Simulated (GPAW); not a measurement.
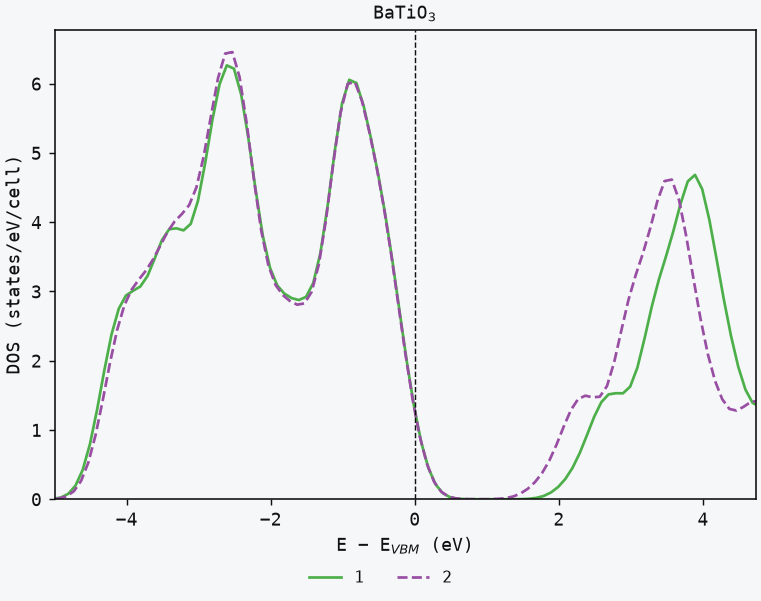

Total densities of states of cubic perovskite-type BaTiO₃, space group Pm-3m (No. 221), 5 atoms in the cell (cubic a = 4.006 Å), by two methods on the same cell. The DOS curves are built from the levels of the k mesh with Gaussians 0.55 eV wide, which also blur the band edges; ripples of that width can come from the mesh. Each is counted from its own valence-band top.

Question: Which curve is which? The methods: PBEsol, r2SCAN.

Answer: 1 is r2SCAN; 2 is PBEsol. r2SCAN gives a gap of 2.14 eV and PBEsol gives a gap of 1.73 eV.

Settings. r2SCAN: GPAW PAW data sets (gpaw-data 1.2.1), no spin polarisation, no spin-orbit coupling, 7×7×7 k mesh, 800 eV cutoff, Fermi-Dirac smearing of 0.05 eV (GPAW 26.7.0). PBEsol: PAW data sets generated in the run's folder for this functional, no spin polarisation, no spin-orbit coupling, 7×7×7 k mesh, 800 eV cutoff, Fermi-Dirac smearing of 0.05 eV (GPAW).

Gaps are the smallest over all k points computed. LDA, GGA and most meta-GGA functionals understate gaps. BaTiO3 is cubic only at high temperature; at room temperature it is distorted. r2SCAN: the PAW data sets were made with another functional.

Wall time of the runs with 5 atoms in the input: PBEsol band structure, 6.8 min on one thread of Intel Xeon at 2.5 GHz (Skylake/Cascade Lake); r2SCAN band structure, 8.6 min on one thread of Arm Neoverse V1. This isn't a like-for-like benchmark. The hosts were shared, so the times are rough.
